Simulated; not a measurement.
## Al: 5 runs along one coordinate

System: Al (8 atoms in the cell).
Method: DFT PBE+D3(BJ), scalar-relativistic, plane waves, PAW, no spin polarisation.

The 5 runs differ only in the geometry, by a shift of atoms along one path in a fixed cell. The shift s is measured from run 3: Al1 moves along the Cartesian direction (0.71, −0.71, 0.00). The structure derives from an entry of the Crystallography Open Database.

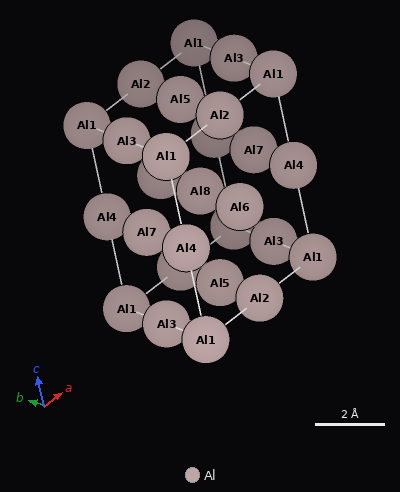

Figure 1. The structure of run 3 (spheres-only view of the cell of the calculation, seen slightly off an axis; atoms are numbered from 1 in the order of the input). An atom can appear more than once, as a periodic image.

## Input of run 3
```yaml
crystal:
  lattice:
    - [-4.04796, 4.04796, 0.0]
    - [-4.04796, 0.0, 4.04796]
    - [0.0, 4.04796, 4.04796]
  atoms:
    - { symbol: Al, position: [-0.0029171937, 0.0, 0.0] }
    - { symbol: Al, position: [0.5, 0.0, 0.0] }
    - { symbol: Al, position: [0.0, 0.5, 0.0] }
    - { symbol: Al, position: [0.0, 0.0, 0.5] }
    - { symbol: Al, position: [0.5, 0.5, 0.0] }
    - { symbol: Al, position: [0.5, 0.0, 0.5] }
    - { symbol: Al, position: [0.0, 0.5, 0.5] }
    - { symbol: Al, position: [0.5, 0.5, 0.5] }
basis:
  ecutwfc: 420
kpoints:
  mp_grid: { grid: [10, 10, 10] }
hamiltonian:
  xc: pbe
  dispersion: d3bj
scf:
  occupations: { method: gaussian, width: 0.15 }
output:
  forces: true
  stress: true
  eigenvalues: true
```

Command:
```bash
dft run input.yaml --threads 2 --pin off --max-ram 5120MiB --backend cpu --events-out ev --progress --plain --runs-dir out
```

Lattice vectors (Å) and fractional positions of run 3:
```
  -4.047960    4.047960    0.000000
  -4.047960    0.000000    4.047960
   0.000000    4.047960    4.047960
Al -0.002917  0.000000 -0.000000
Al  0.500000 -0.000000  0.000000
Al -0.000000  0.500000  0.000000
Al -0.000000  0.000000  0.500000
Al  0.500000  0.500000  0.000000
Al  0.500000  0.000000  0.500000
Al -0.000000  0.500000  0.500000
Al  0.500000  0.500000  0.500000
```

Run 4 differs from it as follows:
```diff
-    - { symbol: Al, position: [-0.0029171937, 0.0, 0.0] }
+    - { symbol: Al, position: [-0.0087341128, 0.0, 0.0] }
```

## Results, with one run withheld

| run | shift s of Al1 (Å) | free energy per atom, from the lowest run given (meV) | pressure (GPa) | force along the path (eV/Å) |
| --- | --- | --- | --- | --- |
| 1 | −0.1167 | 2.69 | −3.68 | 0.446 |
| 2 | −0.0500 | 0.23 | −3.77 | 0.147 |
| 3 | 0.0000 | 0.00 | −3.77 | −0.073 |
| 4 | 0.0333 | ? | ? | ? |
| 5 | 0.0666 | 1.84 | −3.71 | −0.370 |

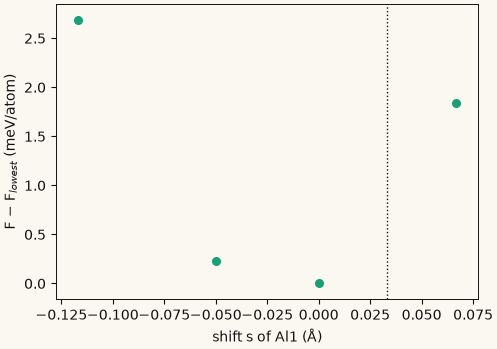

Figure 2. Free energy per atom of the runs given; the dotted line marks run 4.

Estimate the energy of run 4 from the others.

A quadratic polynomial in the coordinate, fitted to the 4 runs given, misses them by under 0.01 meV per atom. With x = s + 0.0250, it reads F = −0.057817 − 4.6089 x + 276.51 x² (meV per atom). At run 4 it gives 0.61 meV per atom, and the run itself gives 0.61. The slope of the fit gives a force −dF/ds of −0.221 eV/Å along the path (summed over the atoms that move), and the printed forces give −0.221 eV/Å. The fit has its minimum at s = −0.0167 Å.

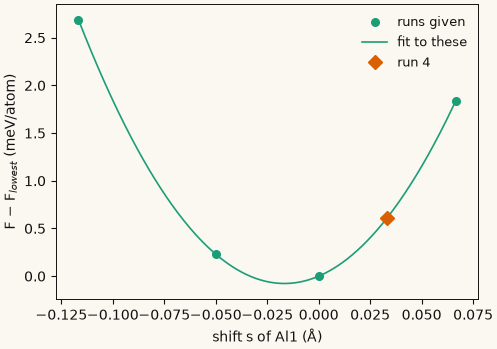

Figure 3. The fit and the withheld run.

## Output, shortened to warnings, some set-up lines, iterations and results (run 4)
```
Basis set: ecut = 420 eV, 2637 PW (Γ), exchange–correlation on 80×80×80 points (8 copies of the dense FFT grid, shifted against one another)
Symmetry: 4 space group operations
k-points: 171 of 1000 (time reversal used)
Initial density: superposition of atomic densities (neutral atoms: chi_scale 0, normalization atom), corrected by the library's trained network
[...]
SCF iter   1: F=—  HF=-4302.704638 eV  |F-HF|=—  |Δ(HF+E_count)|=         —  Δρ=5.09e-4  dr2=1.50e-4  ethr=1.77e-3  ⟨swp⟩=6.5  Hψ=19196  notcnv=0  defer=1
SCF iter   2: F=—  HF=-4302.705087 eV  |F-HF|=—  |Δ(HF+E_count)|=   4.50e-4  Δρ=3.08e-4  dr2=6.68e-5  ethr=6.23e-7  ⟨swp⟩=2.1  Hψ=6584  notcnv=0  defer=3
SCF iter   3: F=—  HF=-4302.705341 eV  |F-HF|=—  |Δ(HF+E_count)|=   2.53e-4  Δρ=2.36e-5  dr2=5.65e-7  ethr=2.78e-7  ⟨swp⟩=1.4  Hψ=3488  notcnv=0  defer=3
SCF iter   4: F=—  HF=-4302.705341 eV  |F-HF|=—  |Δ(HF+E_count)|=   3.26e-8  Δρ=8.89e-6  dr2=1.03e-7  ethr=2.36e-9  ⟨swp⟩=2.2  Hψ=5077  notcnv=0  defer=3
SCF iter   5: F=-4302.705341 eV  HF=-4302.705341 eV  |F-HF|=2.12e-9  |Δ(HF+E_count)|=   8.12e-9  Δρ=1.73e-6  dr2=4.63e-9  ethr=4.29e-10  ⟨swp⟩=1.0  Hψ=3095  notcnv=0  defer=3
SCF iter   6: F=-4302.705341 eV  HF=-4302.705341 eV  |F-HF|=2.27e-11  |Δ(HF+E_count)|=   1.80e-9  Δρ=1.97e-7  dr2=5.37e-11  ethr=1.93e-11  ⟨swp⟩=4.2  Hψ=12474  notcnv=0
SCF 1 converged in 6 iterations: F = -4302.705341 eV  dr2 = 5.37e-11
SCF converged after 6 iterations
Free energy (F): -4302.705341 eV
Harris-Foulkes:  -4302.705341 eV  (|F-HF|=2.27e-11)
Internal energy: -4302.665265 eV  (E = F + TS)
E sigma→0 (E₀):  -4302.685303 eV
Entropy (-TS):   -0.040076 eV (-5.009 meV/atom)
Fermi energy:    7.933056 eV
--- Per-component energies (eV) ---
  E_band       = 83.638657
  E_kinetic    = 181.505375
  E_local      = 78.520462  (includes V_loc(G=0)·N_el)
  E_nonlocal   = 82.452573
  E_hartree    = 0.834700
  E_xc         = -317.584409
  E_vxc        = -231.302134  (∫ρ·V_xc dr)
  E_paw        = -3738.608702  (= ΣΔE_a)
  E_vpaw       = -29.207013  (= ΣTr[D̂ρ^β])
  E_aug_tail   = -0.000018  (compensation charges beyond the density's cutoff)
  E_ewald      = -587.107837
  E_disp       = -2.677410  (pairwise vdW)
  E_smearing   = -0.040076  (= −TS)
  E_closure    = -0.000000  (closes the sum)
  Σ components = -4302.705341   (vs F -4302.705341, Δ=0.00e0)
--- Forces (eV/Å), atoms counted from 1 ---
  atom   1  Al    -0.15604045     0.15604045     0.00000000
  atom   2  Al     0.09299680    -0.09299680     0.00000000
  atom   3  Al     0.04380247     0.01255795    -0.04854377
  atom   4  Al    -0.01255795    -0.04380247    -0.04854377
  atom   5  Al    -0.01255795    -0.04380247     0.04854377
  atom   6  Al     0.04380247     0.01255795     0.04854377
  atom   7  Al    -0.00471442     0.00471442     0.00000000
  atom   8  Al     0.00526907    -0.00526907     0.00000000
  max |Σ_I F_I| component: 3.18e-8 eV/Å
--- Stress (GPa, compression-positive) ---
       -3.750984      -0.019037       0.000000
       -0.019037      -3.750984       0.000000
        0.000000       0.000000      -3.758069
  P = ⅓ Tr σ = -3.7533 GPa (-37.533 kbar)
```

Cost: 5 timed runs behind this (PBE+D3(BJ) single point; inputs of 8 atoms) took 14 to 15 s of wall time each (median 14 s), on 2 threads of Intel Xeon Platinum 8259CL (Skylake/Cascade Lake). The hosts were shared, so the times are rough. The program was a development build.
